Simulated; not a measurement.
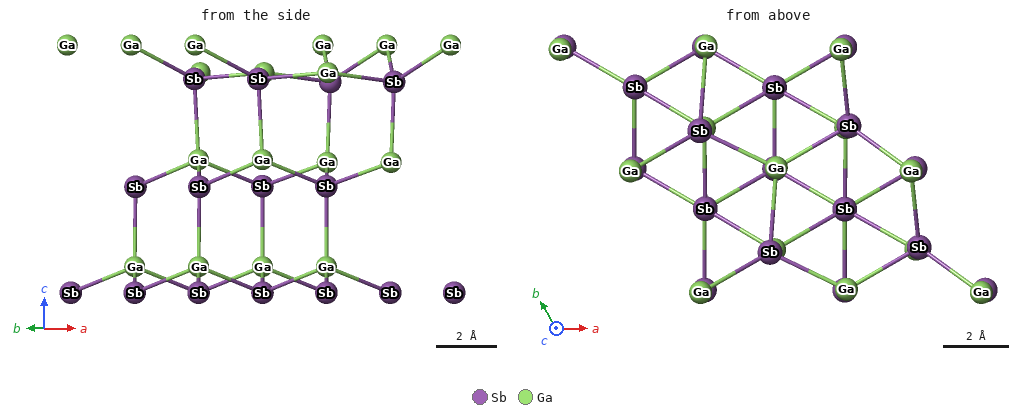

A ball-and-stick picture of a periodic slab, seen from the side and from above. The surface normal points up in side views; the vacuum is left out. 1×2 cells are drawn in the plane, with atoms at the edges repeated.

The cell holds 6 Ga, 6 Sb. The slab was cut from bulk GaSb (F-43m).

Which atoms form the outer planes?

Answer. The top face ends in Ga, the bottom face in Sb. The faces differ, so the slab can carry a dipole.

What is its extent along the surface normal?

Answer. About 8 Å from the lowest to the highest atom.

What is the stacking of atomic planes, top to bottom?

Answer. Six planes: Ga / GaSb2 / Ga / Sb / Ga / Sb.

On which plane does the slab lie?

Answer. (1 1 1).

Run with an electronic-structure code, DFT PBEsol, scalar-relativistic, plane waves, PAW and these settings: E_cut = 420 eV, k-grid 5×9×1, Gaussian smearing of 0.1 eV, no spin polarisation.

Estimate the work function for the two faces.

Answer. 4.10 eV at the top and 5.28 eV at the bottom.

The initial geometry was a structure based on an entry of the Crystallography Open Database, from which, or from its relaxed cell, a slab was cut. The cell was then strained or its atoms displaced on purpose. The atoms were relaxed in a fixed cell with DFT PBEsol, scalar-relativistic, plane waves, PAW, but for four held in place.

Time and hardware: the PBEsol relaxation behind this (12 atoms in its input) needed 22 min of wall time on 4 threads of AMD EPYC 7R43 (Zen 3), with a peak memory of 2.6 GiB. The command was `dft run input.yaml --threads 4 --pin off --max-ram 10240MiB --backend cpu --events-out ev --progress --plain --runs-dir out`. The host was shared, so the time is rough. The program was a development build.
